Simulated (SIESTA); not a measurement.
# Energy of W2C along an even scaling of the cell

System: W2C (P-3m1, 3 atoms in the cell).
Method: Kohn-Sham DFT of a periodic cell, LDA, PseudoDojo 0.4 standard, converted to PSML, no spin polarisation (SIESTA 5.4.2).

The 7 runs differ only in the geometry, by an even scaling of the cell at fixed fractional positions. The structure derives from a Materials Project entry.

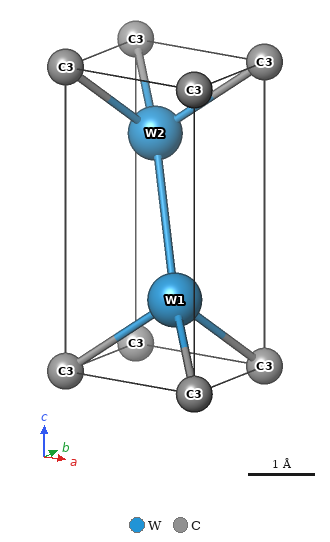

Figure 1. The structure of run 4 (ball-and-stick view of the cell of the calculation, seen slightly off an axis; atoms are numbered from 1 in the order of the input). An atom can appear more than once, as a periodic image.

**Input of run 4**
```
SystemName                      W2C
SystemLabel                     W2C
NumberOfSpecies                 2
NumberOfAtoms                   3
%block ChemicalSpeciesLabel
  1  74 W
  2   6 C
%endblock ChemicalSpeciesLabel

LatticeConstant                 1.0 Ang
%block LatticeVectors
     3.0700456420     0.0000000000     0.0000000000
    -1.5350228210     2.6587375167     0.0000000000
     0.0000000000     0.0000000000     4.6784280000
%endblock LatticeVectors
AtomicCoordinatesFormat         Fractional
%block AtomicCoordinatesAndAtomicSpecies
     0.6666666667     0.3333333333     0.2536690000  1  W
     0.3333333333     0.6666666667     0.7463310000  1  W
     0.0000000000     0.0000000000     0.0000000000  2  C
%endblock AtomicCoordinatesAndAtomicSpecies

%block kgrid.MonkhorstPack
   10   0   0  0.0
    0  10   0  0.0
    0   0   6  0.0
%endblock kgrid.MonkhorstPack
XC.Functional                   LDA
XC.Authors                      PW92
PAO.BasisSize                   DZP
PAO.EnergyShift                 0.003 Ry
Mesh.Cutoff                     800 Ry
OccupationFunction              FD
ElectronicTemperature           0.05 eV
MaxSCFIterations                120
SCF.MustConverge                false
SCF.Mixer.Method                Pulay
SCF.Mixer.Weight                0.25
SCF.Mixer.History               8
SCF.DM.Tolerance                5.0e-05
SCF.H.Tolerance                 1.0e-03 eV
WriteForces                     true
Charge.Mulliken                 end
%block PAO.Basis
  W 5
  n=5 0 2
    3.045 0.000
  n=6 0 2
    7.565 0.000
  n=5 1 2
    3.655 0.000
  n=6 1 1
    7.565
  n=5 2 2
    6.615 0.000
%endblock PAO.Basis
```

Command:
```bash
siesta < W2C.fdf > W2C.out 2>&1
```

Run 6 differs from it as follows:
```diff
-     3.0700456420     0.0000000000     0.0000000000
-    -1.5350228210     2.6587375167     0.0000000000
-     0.0000000000     0.0000000000     4.6784280000
+     3.1104456123     0.0000000000     0.0000000000
+    -1.5552228062     2.6937249173     0.0000000000
+     0.0000000000     0.0000000000     4.7399933233
```

**Results, with one run withheld**

```csv
run,volume per atom (Å³),"free energy per atom, from the lowest run given (meV)",pressure (GPa)
1,11.965,10.23,10.66
2,12.220,0.00,2.41
3,12.475,2.25,−5.03
4,12.729,15.62,−11.67
5,12.984,38.93,−17.57
6,13.238,?,?
7,13.493,111.38,−27.64
```

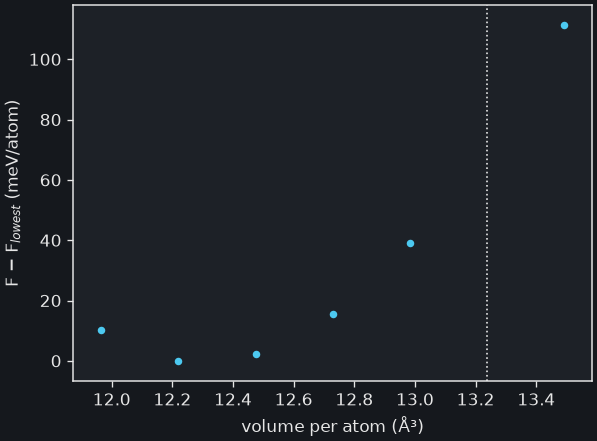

Figure 2. Free energy per atom of the runs given; the dotted line marks run 6.

Estimate the energy of run 6 from the others.

A cubic polynomial in V^(−2/3) (the Birch–Murnaghan form), fitted to the 6 runs given, misses them by at most 0.03 meV per atom. With x = V^(−2/3) − 0.18441 Å⁻², it reads F = 9.0228 − 5837.2 x + 8.856e+05 x² + 8.7704e+05 x³ (meV per atom). At run 6 it gives 71.10 meV per atom, and the run itself gives 71.17. The slope of the fit gives a pressure −dF/dV of −22.88 GPa there, and the run prints −22.84 GPa. The fit has its minimum at 12.298 Å³ per atom, where V d²F/dV² gives 365 GPa. Cell shape and fractional positions are held, so this is the stiffness under even scaling; the relaxed bulk modulus wasn't computed.

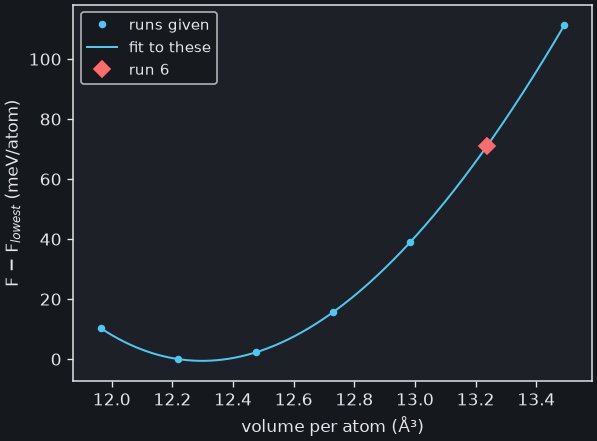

Figure 3. The fit and the withheld run.

**Some lines of the output (run 6)**
```
[...]
outcell: Cell volume (Ang**3)        :     39.7149
stepf: Fermi-Dirac step function
siesta: Etot    =     -4288.189548
siesta: FreeEng =     -4288.207455
        iscf     Eharris(eV)        E_KS(eV)     FreeEng(eV)     dDmax    Ef(eV) dHmax(eV)
siesta: E_KS(eV) =            -4294.9427
siesta: E_KS - E_eggbox =     -4294.9427
siesta: Etot    =     -4294.942656
siesta: FreeEng =     -4294.959700
siesta:         Fermi =      -4.330682
siesta: Cell volume =         39.714910 Ang**3
    Orbital volume contribution        =           2.862479 eV
```

Notes: Points of doubt noted for this run: mulliken charges mean little with such far-reaching orbitals. Spin–orbit coupling is left out, which matters for W. With a small basis of atomic orbitals these values can differ much from converged plane-wave results.

Run times: 7 timed runs behind this (LDA single point; inputs of 3 atoms) needed 92 s to 1.7 min of wall time each (median 95 s), on one thread of Arm Neoverse V1. The hosts were shared with other jobs.
